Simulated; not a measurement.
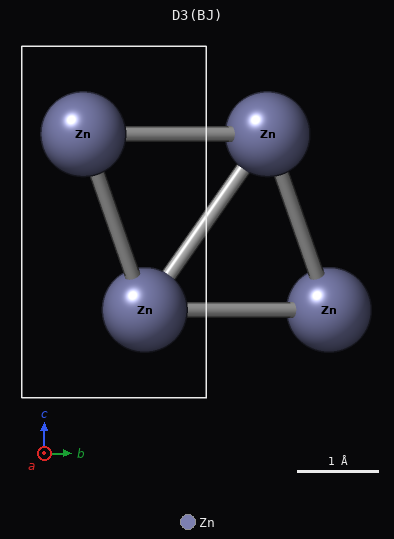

A crystal of Zn (set up in P6_3/mmc), relaxed (cell and atoms) with several dispersion corrections. The picture shows the result with D3(BJ). The picture is a ball-and-stick view of the cell of the calculation, repeated 1 × 2 × 1 with one cell outlined, seen along the a axis.

Computed with an electronic-structure code: PBEsol, built-in PAW. (plane-wave cutoff 420 eV; k-point mesh 11 × 11 × 6; occupations fermi-dirac; smearing width 0.05 eV; no spin polarisation; cell and atoms relaxed; force threshold 0.01 eV/Å)

```tsv
dispersion correction	volume (Å³/atom)	a (Å)	c (Å)
D3(BJ)	13.309	2.650	4.377
none	14.027	2.641	4.644
D3(BJ)-ATM	?	?	?
D4	13.641	2.673	4.410
```

> One row is withheld. What does the calculation give there?

With D3(BJ)-ATM the volume falls between D3(BJ) (13.309) and D4 (13.641). The calculation gives 13.456 Å³/atom (a = 2.660 Å, c = 4.391 Å). In order of volume: D3(BJ) < D3(BJ)-ATM < D4 < none; the spread is 5.4 %.

Whether another phase lies lower wasn't checked.

Time and hardware: 4 timed runs behind this (inputs of 2 atoms) took 9.5 to 15 s of wall time each, on 2 threads of Arm Neoverse V2. The hosts were shared with other jobs. The program was a development build.
